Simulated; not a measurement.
**WSeS: density, localisation and related maps**

```
W Se S
1.0
     3.20754    0.00000    0.00000
    -1.60377    2.77781    0.00000
     0.00000    0.00000   12.97495
W Se S
2 2 2
Cartesian
  0.0000 1.8519 3.3526
  1.6038 0.9259 9.6224
  0.0000 1.8519 11.3304
  1.6038 0.9259 1.6446
  1.6038 0.9259 4.8865
  0.0000 1.8519 8.0885
```

Space group P-3m1; a cell that goes back to a database of computed crystals (as listed there, or changed since), not necessarily the ambient phase.

Method: DFT PBEsol, scalar-relativistic, plane waves, PAW.

The density is the valence pseudo-density of a PAW calculation; it isn't the true density close to the nuclei.

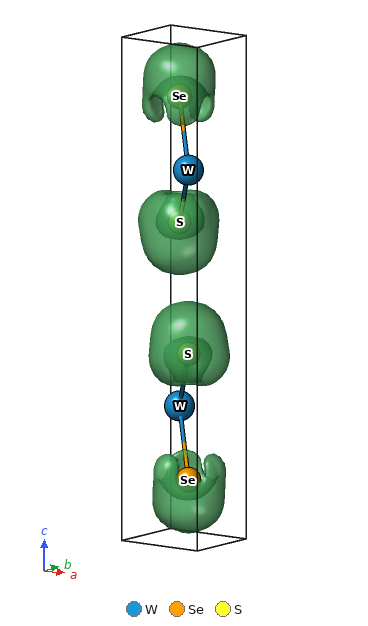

Figure 1. Isosurface of the ELF at 0.75 (green), seen slightly off an axis. Core shells and regions of very low density are left out. Sticks mark near contacts.

**What do the ELF domains correspond to?**

The surface consists of two regions wrapped around S (the valence shell of each) and two regions wrapped around Se (the valence shell of each), counted in one cell of 6 atoms. Regions shared between cells count once.


W–S (2.40 Å): the ELF peaks at about 0.85 in the valence shell of S, 0.8 Å from its nucleus, and is about 0.50 at the midpoint. W–Se (2.52 Å): the ELF is about 0.50 at the midpoint.

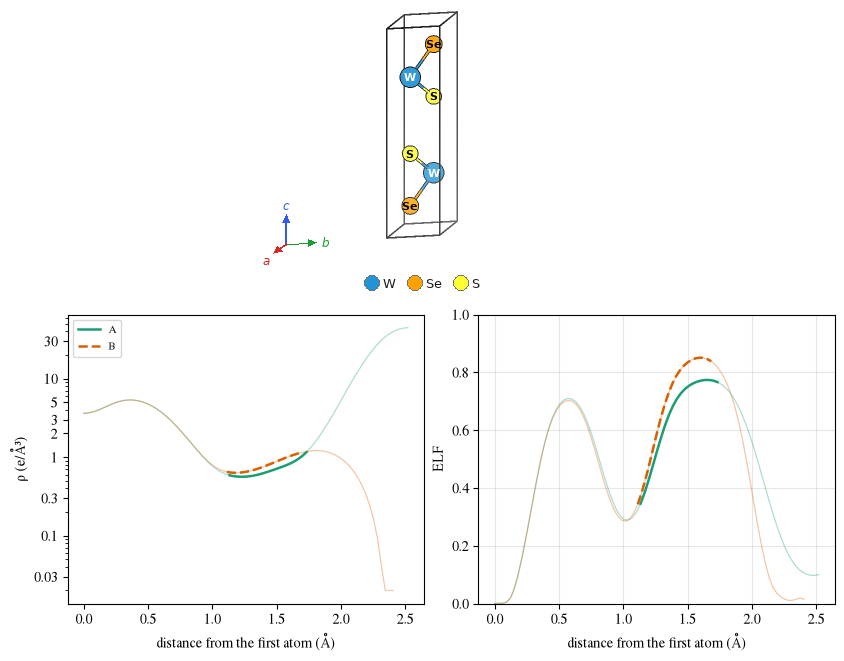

Figure 2. Valence charge density (pseudo) and electron localisation function along straight lines between neighbouring atoms. Thin, pale parts lie inside the atomic spheres. The structure is drawn too.

**Which curve belongs to which contact (W–S and W–Se)? The first atom named is at distance zero.**

Curve A: W–Se (2.52 Å): ρ at the midpoint is about 0.56 e/Å³; the ELF is about 0.50 at the midpoint. Curve B: W–S (2.40 Å): ρ at the midpoint is about 0.63 e/Å³; the ELF peaks at about 0.85 in the valence shell of S, 0.8 Å from its nucleus, and is about 0.50 at the midpoint.

**Does the calculation give a band gap?**

It is gapped, with a Kohn–Sham gap of 0.92 eV at the computed k-points, an upper bound to the gap of this method.

Run time: a run of the PBEsol cell relaxation behind this (6 atoms in its input) took 35 s of wall time on 2 threads of Intel Xeon Platinum 8259CL (Skylake/Cascade Lake). Command: `dft run input.yaml --threads 2 --pin off --max-ram 4096MiB --backend cpu --events-out ev --progress --plain --runs-dir out`. The host was shared, and the program was a development build.
